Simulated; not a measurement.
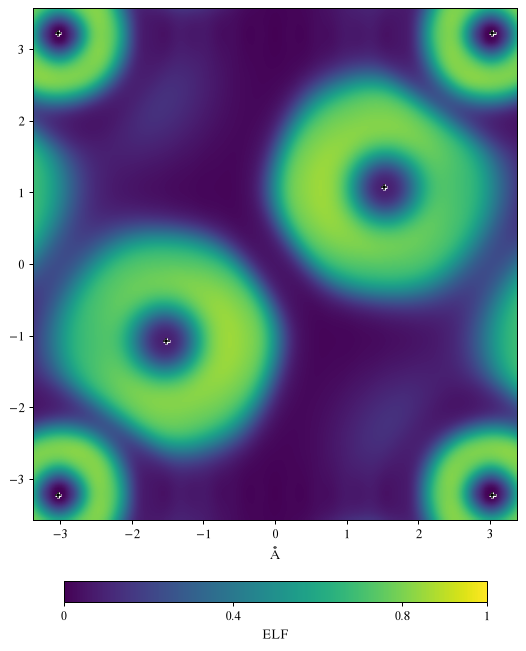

The ELF on a plane through atoms (crosses mark nuclei in the plane).

These are results of Kohn-Sham DFT of a periodic cell, LDA, built-in PAW, not measurements.

Candidates:
A. ZrSe$_{2}$, a = 3.72 Å, b = 3.72 Å, c = 6.07 Å, α = 90.00°, β = 90.00°, γ = 120.00°. Space group P-3m1; not relaxed (largest force 0.6 eV/Å); computed pressure about 2 GPa in this cell.
B. Zr$_{2}$CN, a = 3.22 Å, b = 3.22 Å, c = 15.79 Å, α = 90.00°, β = 90.00°, γ = 120.00°. Space group R-3m; a cell that goes back to a database of computed crystals (as listed there, or changed since), not necessarily the ambient phase; computed pressure about 5 GPa in this cell.

Q: Which candidate gave the map?

A: Candidate A: ZrSe$_{2}$ on the (110) plane of the conventional cell, which holds Zr and Se. Zr–Se (2.63 Å): the ELF is about 0.40 at the midpoint.

Of two timed runs behind this (LDA single point), the shorter took 3.3 s of wall time and the longer 3.9 s, on 1 to 2 threads of Intel Xeon Platinum 8259CL (Skylake/Cascade Lake) or Intel Xeon at 2.3 GHz. Shared hosts; development build.
